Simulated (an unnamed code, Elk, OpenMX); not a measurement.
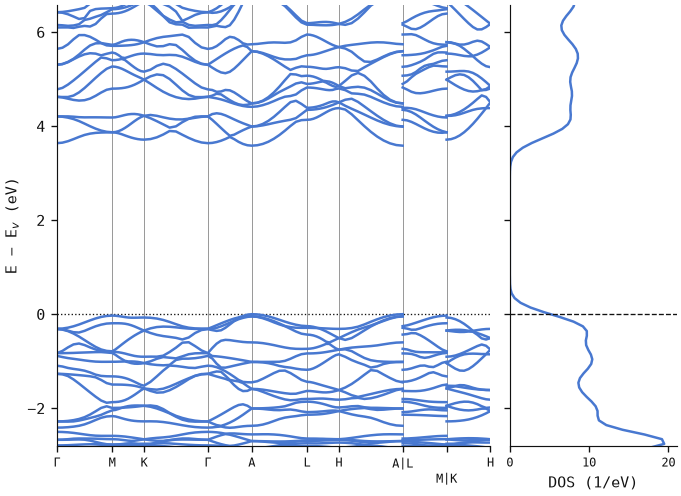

Band structure and density of states. Energies are counted from the top of the valence band. The DOS curve is built from the levels of the k mesh with Gaussians 0.55 eV wide, which also blur the band edges; ripples of that width can come from the mesh.

### Which of these calculations gave it?
A. rocksalt TiC, space group Fm-3m (No. 225), 2 atoms in the primitive cell (cubic a = 4.331 Å); PBEsol
B. CdI2-type TiSe₂, space group P-3m1, 3 atoms in the cell (a = 3.536 Å, c = 6.004 Å (hexagonal axes)); PBE
C. TiO₂, space group P3_121 (No. 152), 9 atoms in the cell (a = 5.582 Å, c = 6.082 Å (hexagonal axes)); PBE

C. The bands leave a gap. The gap along this path is 3.58 eV and direct: both edges lie at A. At Γ the lowest conduction band lies only 0.05 eV higher. At M the top valence band lies only 0.03 eV lower. The top valence level at A is a single band, not degenerate (spin aside). The next level lies only 0.05 eV lower. The top valence band spans 0.4 eV and the lowest conduction band 0.8 eV. A hexagonal (primitive) lattice: the path Γ–M–K–Γ–A–L–H–A|L–M|K–H runs through the special points of its Brillouin zone.

Level of theory: PBE, PseudoDojo standard (PBE files), no spin polarisation, no spin-orbit coupling, 6×6×5 k mesh, 1143 eV cutoff; code unnamed.

LDA, GGA and most meta-GGA functionals understate gaps. The usual form of TiO2 is rutile or anatase.

Wall times: PBE band structure in the unnamed code (9 atoms), 3.8 min on 4 threads of Arm Neoverse N1. Time covers all that its run computed. The hosts were shared, and the unnamed code was a development build.
